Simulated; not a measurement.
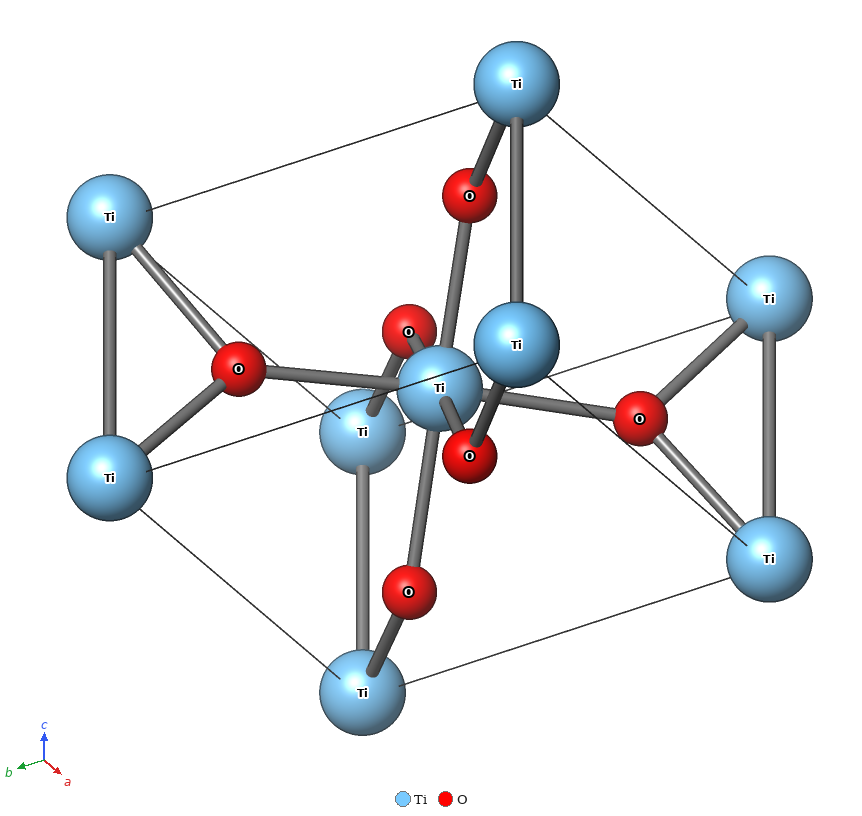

Crystal structure, ball-and-stick style, seen from a general direction. The simulation cell is drawn as a box.

Input file:
```yaml
crystal:
  lattice:
    - [4.5912476203, 0.0, 0.0]
    - [0.0, 4.5912476203, 0.0]
    - [0.0, 0.0, 2.9389940195]
  atoms:
    - { symbol: Ti, position: [0.0, 0.0, 0.0212657799] }
    - { symbol: Ti, position: [0.5, 0.5, 0.5212657799] }
    - { symbol: O, position: [0.304438744, 0.304438744, 0.0] }
    - { symbol: O, position: [0.195561256, 0.804438744, 0.5] }
    - { symbol: O, position: [0.695561256, 0.695561256, 0.0] }
    - { symbol: O, position: [0.804438744, 0.195561256, 0.5] }
basis:
  ecutwfc: 420
kpoints:
  mp_grid: { grid: [6, 6, 10] }
hamiltonian:
  xc: pbesol
scf:
  occupations: { method: gaussian, width: 0.05 }
output:
  forces: true
  stress: true
  eigenvalues: true
```
Run as:
```sh
dft run input.yaml --threads 1 --pin off --max-ram 2560MiB --backend cpu --events-out ev --progress --plain --runs-dir out
```

The calculation used DFT PBEsol, scalar-relativistic, plane waves, PAW, with plane waves up to 420 eV, k-grid 6×6×10, Gaussian smearing of 0.05 eV, no spin polarisation.

Is it conducting or gapped at this level?

A semiconductor at this level, with a gap of 1.96 eV on the k-mesh (the true edges may lie between mesh points, so the gap can be somewhat smaller).

What pressure does the calculation give for this cell?

The computed pressure is 0.6 GPa (compressed: it would expand).

The structure was taken from a structure as deposited in the Crystallography Open Database. The cell was then strained or its atoms displaced on purpose. It was run through an electronic-structure code as a DFT input.

Run time: the PBEsol single point behind this (6 atoms in its input) took 6.4 s of wall time on one thread of Intel Xeon Platinum 8488C (Sapphire Rapids), with a peak memory of 0.4 GiB. The host was shared, so the time is rough. The program was a development build.
